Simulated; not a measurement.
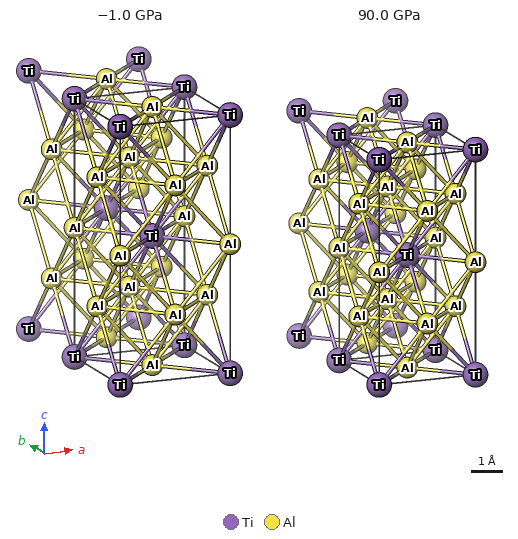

Solid TiAl₃ (set up in I4/mmm), relaxed (cell and atoms) at several target pressures. The picture shows the first and the last member. Style: ball-and-stick. Shown: the conventional cell (2 times the calculation's cell), repeated 1 × 2 × 1 with one cell outlined, slightly off an axis. Lengths and directions refer to the drawn axes.

Computed with an electronic-structure code: DFT PBE, scalar-relativistic, plane waves, PAW. (plane-wave cutoff 420 eV; k-point mesh 16 × 16 × 16 at −1.0 to 50.0, 18 × 18 × 18 at 90.0 GPa; occupations gaussian; smearing width 0.1 eV; no spin polarisation; cell and atoms relaxed; force threshold 0.008 eV/Å)

| pressure (GPa) | volume (Å³/atom) | a (Å) | c (Å) |
| --- | --- | --- | --- |
| −1.0 | 16.093 | 3.858 | 8.651 |
| 0.0 | 15.938 | 3.845 | 8.623 |
| 1.0 | 15.791 | 3.834 | 8.594 |
| 4.0 | ? | ? | ? |
| 12.0 | 14.507 | 3.730 | 8.343 |
| 25.0 | 13.464 | 3.640 | 8.131 |
| 50.0 | 12.117 | 3.515 | 7.845 |
| 90.0 | 10.763 | 3.379 | 7.541 |

> Fill in the missing row.

Murnaghan's form V = V₀(1 + B′P/B₀)^(−1/B′), with V₀ = 15.938 Å³ from the row at zero pressure, fits the other rows with B₀ = 109 GPa and B′ = 3.41 (largest miss 0.025 Å³). At 4.0 GPa it gives 15.938 × (1 + 3.41 × 4.0/109)^(−1/3.41) = 15.396 Å³ per atom. The calculation gives 15.385 Å³/atom (a = 3.802 Å, c = 8.514 Å). The estimate is 0.011 Å³/atom too high. From the first member to the last: Al–Al 2.898 → 2.532 Å, Al–Ti 2.898 → 2.532 Å, Al–Ti 2.728 → 2.389 Å.

The whole series:

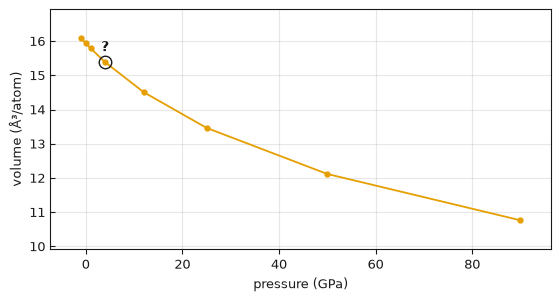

Whether another phase lies lower wasn't checked.

Timing: 8 of the runs behind this (inputs of 4 atoms) took 47 s to 1.7 min of wall time each (median 79 s), on one thread of Arm Neoverse V2. Among them: PBE cell relaxation, 82 s. Launch command: `dft run input.yaml --threads 1 --pin off --max-ram 2560MiB --backend cpu --events-out ev --progress --plain --runs-dir out`. The hosts were shared with other jobs. The program was a development build.
